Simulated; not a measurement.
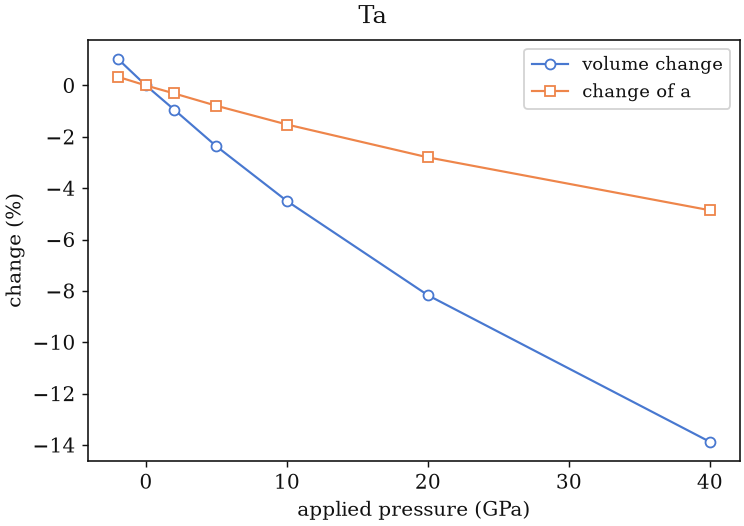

The picture above shows the volume change and change of a against applied pressure for Ta, space group Im-3m (No. 229).

Cell as given: a = 2.862 Å, b = 2.862 Å, c = 2.862 Å, α = 109.47°, β = 109.47°, γ = 109.47°; 1 atom.

Method: volume, enthalpy and cell of a crystal along a series of hydrostatic pressures at zero temperature, keeping its symmetry; changes are against the given cell; the k mesh follows the cell and the gap; plane waves with PAW datasets, Γ-centred k mesh. Level: r2SCAN, no spin polarisation.

- wave cutoff: 500 eV
- occupations: Gaussian
- k mesh at zero pressure: 18×18×18
- smearing width at zero pressure: 0.1 eV

The change of b equals the change of a; the change of c equals the change of a.

### What does the volume change do across the range?

It falls from 1.04 % at applied pressure −2 GPa to −13.88 % at 40 GPa.

### Read off the course of the change of a.

It falls from 0.34 % at applied pressure −2 GPa to −4.86 % at 40 GPa.

### Is there a gap?

No, the levels on the k mesh show a metal at every point.

Cost: 7 timed runs behind this took 12 to 24 s of wall time each (median 22 s), on one thread of Arm Neoverse V1. Of these: r2SCAN cell relaxation, 24 s. Launch command: `dft run input.yaml --threads 1 --pin off --max-ram 2560MiB --backend cpu --events-out ev --progress --plain --runs-dir out`. The hosts were shared, so the times are rough. The program was a development build.
